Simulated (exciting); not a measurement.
## ZnCu2: 7 runs along one coordinate

System: ZnCu2 (3 atoms in the cell).
Method: Kohn-Sham DFT of a periodic cell, PBEsol, all-electron LAPW+lo, shipped species files, no spin polarisation (exciting sodium).

The 7 runs differ only in the geometry, by an even scaling of the cell at fixed fractional positions. The structure derives from a Materials Project entry.

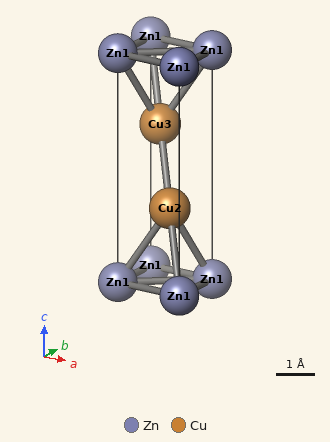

Figure 1. The structure of run 4 (ball-and-stick view of the cell of the calculation, seen slightly off an axis; atoms are numbered from 1 in the order of the input). An atom can appear more than once, as a periodic image.

## Input of run 4
```
<input>
  <title>ZnCu2</title>
  <structure speciespath="./" tshift="false">
    <crystal scale="1">
      <basevect>4.882722747057 0.000000000000 0.000000000000</basevect>
      <basevect>-2.441361373623 4.228561938602 0.000000000000</basevect>
      <basevect>0.000000000000 0.000000000000 11.892752881895</basevect>
    </crystal>
    <species speciesfile="Zn.xml" rmt="2">
      <atom coord="0.000000000000 0.000000000000 0.000000000000"/>
    </species>
    <species speciesfile="Cu.xml" rmt="2">
      <atom coord="0.666666666700 0.333333333300 0.337858510000"/>
      <atom coord="0.333333333300 0.666666666700 0.662141490000"/>
    </species>
  </structure>
  <groundstate do="fromscratch" ngridk="12 12 4" rgkmax="9" gmaxvr="14" lmaxapw="10" lmaxmat="10" lmaxvr="8" xctype="GGA_PBE_SOL" stype="Fermi Dirac" swidth="0.00183747" nempty="20" ValenceRelativity="iora*" epsengy="1e-05" epspot="1e-05" maxscl="60" tforce="true" outputlevel="normal"/>
</input>
```

Command:
```bash
OMP_NUM_THREADS=1 exciting_smp
```

Run 6 has the same physical settings and fractional positions; its lattice vectors (Å) are:
```
   2.617827    0.000000    0.000000
  -1.308914    2.267105    0.000000
   0.000000    0.000000    6.376191
```

## Results, with one run withheld

| run | volume per atom (Å³) | free energy per atom, from the lowest run given (meV) |
| --- | --- | --- |
| 1 | 11.401 | 15.35 |
| 2 | 11.644 | 4.90 |
| 3 | 11.886 | 0.06 |
| 4 | 12.129 | 0.00 |
| 5 | 12.371 | 3.88 |
| 6 | 12.614 | ? |
| 7 | 12.857 | 22.42 |

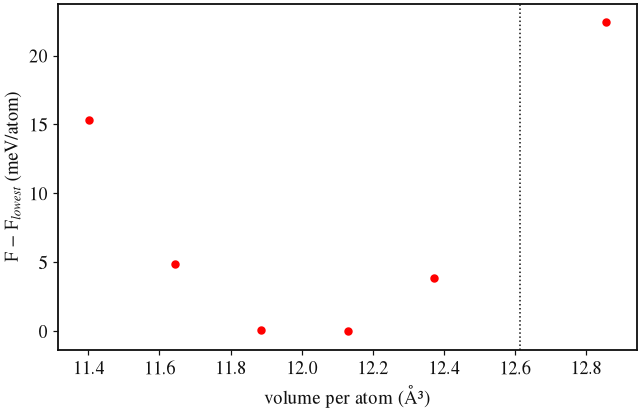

Figure 2. Free energy per atom of the runs given; the dotted line marks run 6.

What should run 6 give?

A cubic polynomial in V^(−2/3) (the Birch–Murnaghan form), fitted to the 6 runs given, misses them by at most 0.08 meV per atom. With x = V^(−2/3) − 0.19044 Å⁻², it reads F = −0.55479 − 137.99 x + 3.3555e+05 x² + 1.6045e+06 x³ (meV per atom). At run 6 it gives 11.60 meV per atom, and the run itself gives 11.46. The fit has its minimum at 12.013 Å³ per atom, where V d²F/dV² gives 145 GPa. Cell shape and fractional positions are held, so this is the stiffness under even scaling; the relaxed bulk modulus wasn't computed.

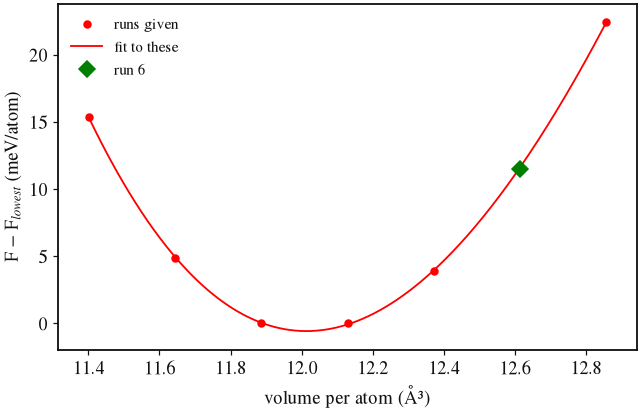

Figure 3. The fit and the withheld run.

## Some lines of the output (run 6)
```
[...]
 Absolute change in total energy   (target) :  0.901731E-04  ( 0.100000E-04)
 Total energy                               :     -5102.10566318
 Fermi energy                               :         0.28575124
 DOS at Fermi energy (states/Ha/cell)       :        37.34736211
 Absolute change in total energy   (target) :  0.303256E-04  ( 0.100000E-04)
 Total energy                               :     -5102.10565483
 Fermi energy                               :         0.28575125
 DOS at Fermi energy (states/Ha/cell)       :        37.34736631
 Absolute change in total energy   (target) :  0.834904E-05  ( 0.100000E-04)
 Total energy                               :     -5102.10565492
 DOS at Fermi energy (states/Ha/cell)       :        37.34736775
 Absolute change in total energy   (target) :  0.811633E-07  ( 0.100000E-04)
 Total energy                               :     -5102.10565553
 DOS at Fermi energy (states/Ha/cell)       :        37.34736703
```

Wall times with 3 atoms in the input: PBEsol equation of state (6 runs), 4.5 to 5.5 min each; PBEsol single point, 6.4 min. They ran on one thread of Arm Neoverse V2. This isn't a like-for-like benchmark. The hosts were shared with other jobs, which can slow a run.
